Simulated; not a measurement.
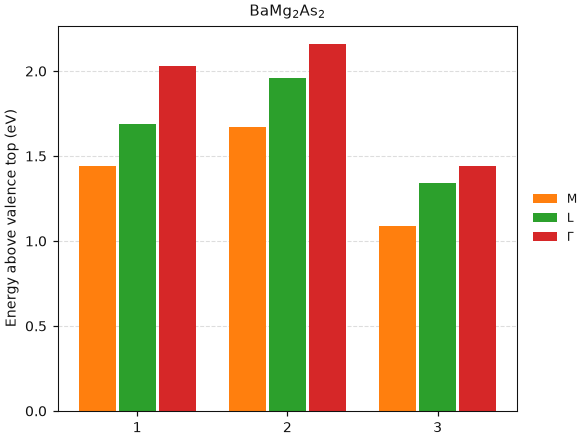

Lowest conduction level at each named k point, counted from the valence-band top at Γ, by several methods on one cell of BaMg₂As₂, space group P-3m1, 5 atoms in the cell, relaxed with r2SCAN; a = 4.486 Å, c = 7.756 Å (hexagonal axes). All runs are without spin-orbit coupling and carry no moments. The names follow the standardised cell of this lattice; in reduced coordinates of the cell that was run, M is (0.5, 0, 0) and L is (0.5, 0, 0.5).

Which column is which method? They are r2SCAN, HSE06 and PBE.

Answer. 1 is r2SCAN; 2 is HSE06; 3 is PBE.

| method | program | M (eV) | L (eV) | Γ (eV) |
| --- | --- | --- | --- | --- |
| PBE | unnamed code | 1.09 | 1.34 | 1.44 |
| r2SCAN | unnamed code | 1.44 | 1.69 | 2.03 |
| HSE06 | unnamed code | 1.67 | 1.96 | 2.16 |

Does HSE06 shift these levels rigidly from PBE?

Answer. The shifts are +0.58 eV at M, +0.62 eV at L and +0.72 eV at Γ, and at points that aren't plotted +0.70 eV (A), +0.67 eV (K) and +0.69 eV (H): over the named points that both runs hold, a spread of 0.14 eV on a mean of 0.66 eV, so one shift describes them only roughly.

Settings. PBE: built-in PAW set, 6×6×4 k mesh, 420 eV cutoff, Fermi-Dirac smearing of 0.02 eV. r2SCAN: built-in PAW set, 6×6×4 k mesh, 500 eV cutoff, fixed occupations. HSE06: built-in PAW set, 6×6×2 k mesh, 420 eV cutoff, fixed occupations.

Spin-orbit coupling is left out, which matters for As. The cell comes from a database of computed structures, and whether it is the stable form of this composition wasn't checked. LDA, GGA and most meta-GGA functionals understate gaps. r2SCAN and HSE06: the PAW data sets were made with another functional. HSE06: the k mesh is thin for exact exchange. The names follow the standardised cell of this lattice; in reduced coordinates of the cell that was run, A is (0, 0, 0.5), K is (0.333, 0.333, 0) and H is (0.333, 0.333, 0.5).

Wall time of the runs with 5 atoms in the input: PBE single point, 2.1 s; r2SCAN single point, 4.9 s; HSE06 single point, 78 s. They ran on 4 threads of Arm Neoverse V2. Launch command: `dft run input.yaml --threads 4 --pin off --max-ram 4608MiB --backend cpu --events-out ev --progress --plain --runs-dir out`. The times give a sense of scale, and aren't a controlled comparison. The hosts were shared, and the program was a development build.
